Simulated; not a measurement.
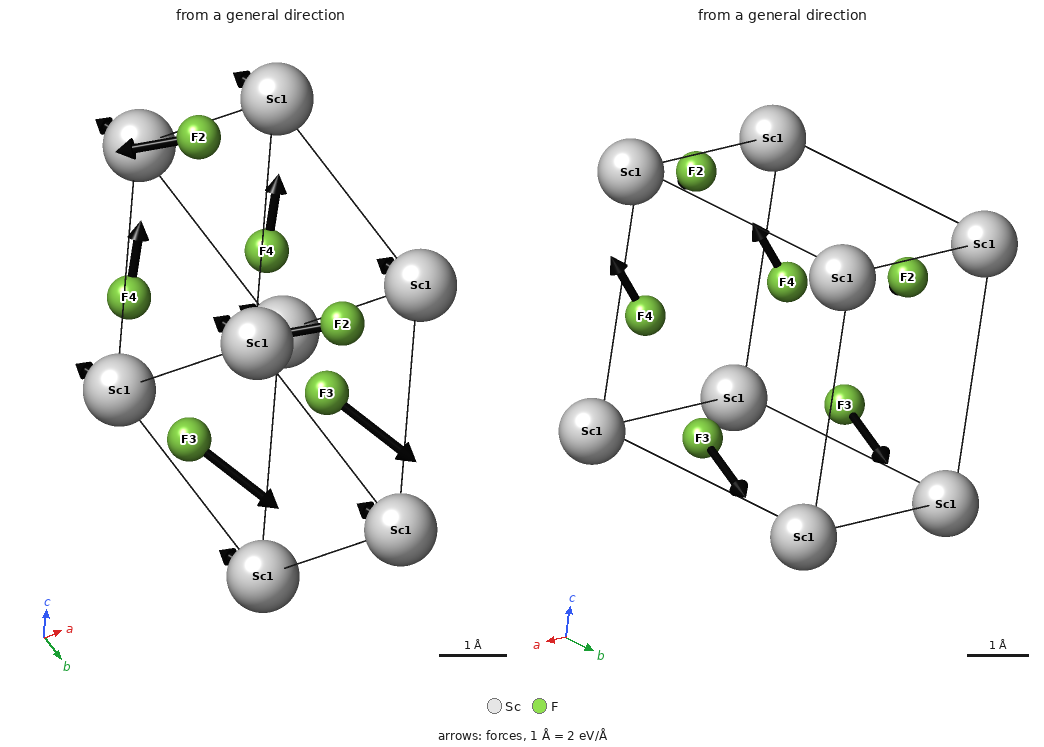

This spheres-only model is shown from two general directions. The edges of the simulation cell are marked. The arrows are the computed forces on the atoms.

System: ScF3. Computational set-up: unnamed code, DFT PBEsol, scalar-relativistic, plane waves, PAW, 420 eV cutoff, k-points on an 8×8×6 grid, Gaussian smearing of 0.02 eV, no spin polarisation.

Question: Could this be the end point of a relaxation?

Answer: No. The atoms still feel forces of up to about 2.8 eV/Å, far above a usual threshold of 0.01 to 0.03 eV/Å.

Question: Which atom carries the strongest force?

Answer: F3, about 2.8 eV/Å.

The cell started as a structure listed in the Materials Project. The cell was then strained or its atoms displaced on purpose. It went into a calculation with the program.

The PBEsol single point behind this (4 atoms in its input) took 51 s of wall time on one thread (processor not recorded). The program was a development build.
